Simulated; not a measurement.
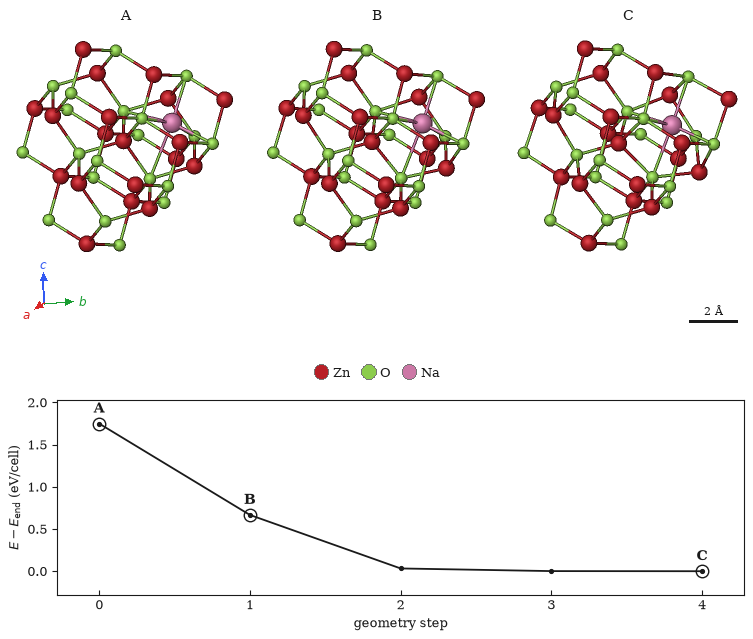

Frames of a relaxation of a defect cell of composition NaZn24O24, marked on the history of the run. A ball-and-stick model of the atoms within 5.0 Å of the atom that moves most (axes of the cell of the calculation (origin shifted)), seen slightly off an axis.

Case: Na interstitial, charge +0, atoms relaxed at the host's cell.

Computed with an electronic-structure code, DFT PBE, scalar-relativistic, plane waves, PAW. Set-up: plane-wave cutoff 420 eV; k-point mesh 2 × 2 × 2; occupations gaussian; smearing width 0.01 eV; mesh shifted by (0.5, 0.5, 0.5); collinear spin; atoms relaxed in a fixed cell; force threshold 0.025 eV/Å; at most 45 steps.

### Describe the path.

The largest moves, 0.30 Å, are those of Zn atoms. By element the largest moves are Zn 0.30 Å, Na 0.21 Å, O 0.19 Å. The cell stays as it was. Among the contacts that change: Na–Zn 2.445 → 2.686 Å, Na–O 2.571 → 2.354 Å, Na–Zn 2.189 → 2.394 Å, O–Zn 2.007 → 2.126 Å. Bond angles that change, for instance: Zn–O–Zn 110.3° → 129.9°, O–Zn–O 108.7° → 97.5°, O–Zn–O 110.3° → 121.2°. Over 4 geometry steps the energy falls by 1.749 eV per cell of the calculation. Largest force component: 2.9 eV/Å at the start, 0.022 eV/Å at the end. From step 0 to 1: Zn atoms move most (0.11 Å), energy −1.082 eV per cell of the calculation. From step 1 to 4: Zn atoms move most (0.19 Å), energy −0.667 eV per cell of the calculation.

```
step  E − E(0), meV/atom  largest force component, eV/Å
   0                0.00                         2.8868
   1              -22.09                         1.7887
   2              -35.03                         0.1907
   3              -35.67                         0.0425
   4              -35.70                         0.0218
```

Limits of the set-up: the k-point mesh may be coarse for a cell with partly filled bands; the periodic images lie only 8.4 Å apart, so the values are limited by the cell's size.

Time and hardware: a run of the PBE relaxation behind this (49 atoms in its input) needed 4.8 min on 4 threads of Arm Neoverse V1, with a peak memory of 3.2 GiB. Command: `dft run input.yaml --threads 4 --pin off --max-ram 6144MiB --backend cpu --events-out ev --progress --plain --runs-dir out`. The machine was shared, so the time is rough. The program was a development build.
